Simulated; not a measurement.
A periodic structure is given below.

```yaml
crystal:
  lattice:
    - [2.95106, 0.00000, 0.00000]
    - [0.00000, 2.95106, 0.00000]
    - [0.00000, 0.00000, 2.75911]
  atoms:
    - { symbol: Cu, position: [0.00000, 0.00000, 0.00000] }
    - { symbol: Cu, position: [0.50000, 0.50000, 0.50000] }
```

### What does this file describe?

The element is copper. The structure has I4/mmm (No. 139) symmetry and a body-centred tetragonal lattice. The cell holds two atoms.

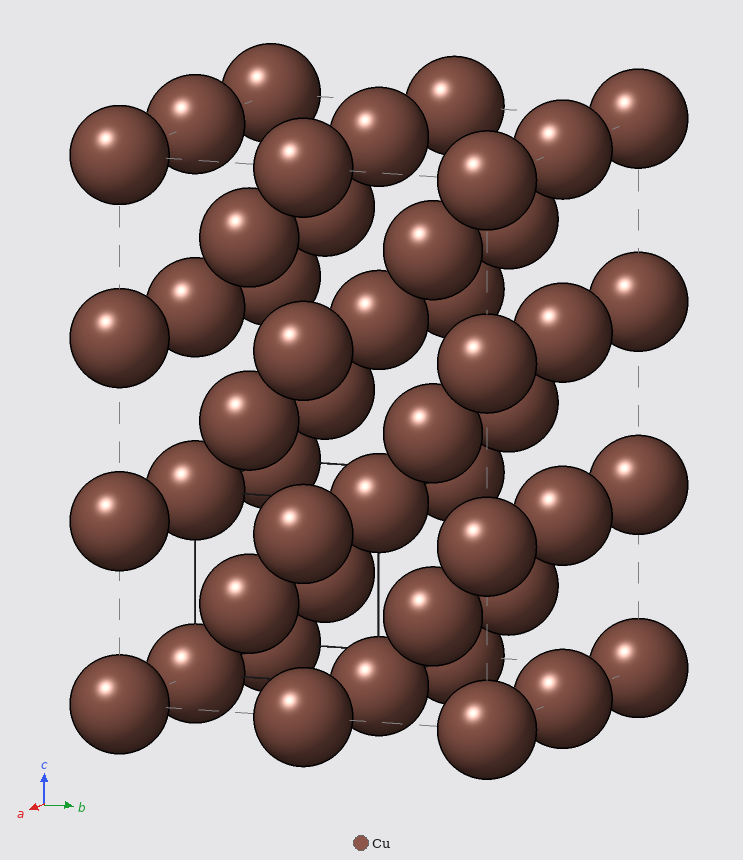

The figure gives a spheres-only picture of the atoms, viewed slightly off an axis. Shown are 2×2×3 repeats of the conventional unit cell, one of them outlined in solid lines. Colours: copper brown.

It goes back to a structure listed in the Materials Project. Earlier steps of the study may have refined or changed the cell and positions. The program was used for an electronic-structure calculation on it.

Time and hardware: the PBE single point behind this (8 atoms in its input) took 19 s of wall time on 2 threads of AMD EPYC 9R45 (Zen 5), with a peak memory of 2.1 GiB. The host was shared with other jobs. The program was a development build.
